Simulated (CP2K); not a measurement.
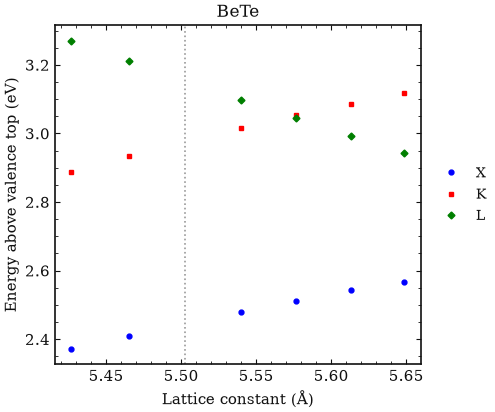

Lowest conduction level at each named k point, counted from the valence-band top at Γ. One run is left out (dotted line).

System: zincblende BeTe, space group F-43m, 2 atoms in the primitive cell. The cell is scaled uniformly. Computed with CP2K: PBEsol, POTENTIAL_UZH Te GTH-PBE-q6, Be GTH-PBE-q4; TZVP-MOLOPT-PBE-GTH basis, no spin polarisation, no spin-orbit coupling, 8×8×8 k mesh, Fermi-Dirac smearing of 0.026 eV.

| cell | X (eV) | K (eV) | L (eV) |
| --- | --- | --- | --- |
| a = 5.427 Å | 2.37 | 2.89 | 3.27 |
| a = 5.465 Å | 2.41 | 2.93 | 3.21 |
| a = 5.540 Å | 2.48 | 3.02 | 3.10 |
| a = 5.577 Å | 2.51 | 3.05 | 3.04 |
| a = 5.613 Å | 2.54 | 3.09 | 2.99 |
| a = 5.649 Å | 2.57 | 3.12 | 2.94 |

Estimate the values at a = 5.503 Å.

Fits through the other points against the logarithm of the volume give 2.44 eV at X, 2.97 eV at K and 3.16 eV at L (straight lines). The run itself gives 2.45, 2.98 and 3.15 eV, within 0.01 eV of the estimates.

Which of these conduction levels is lowest, and does that change?

The lowest is the one at X, over the whole range.

What are the deformation potentials dE/d ln V?

Straight lines against ln V have slopes of +1.6 eV at X, +1.9 eV at K and −2.7 eV at L.

The potentials were made for another functional. The basis of atomic orbitals isn't converged, which shifts gaps and empty levels. Spin-orbit coupling is left out, which matters for Te. LDA, GGA and most meta-GGA functionals understate gaps. Γ is left out: the lowest level there has a kink along the series, as when two levels cross.

Wall times with 2 atoms in the input: PBEsol single point (6 runs), 6.5 to 8.8 s each on 2 threads; PBEsol band structure, 16 s on one thread. They ran on Arm Neoverse V1. Launch command of the longest: `OMP_NUM_THREADS=1 cp2k.psmp -i bete_bands.inp -o bete_bands.out`. Each time covers all that its run computed. The hosts were shared with other jobs.
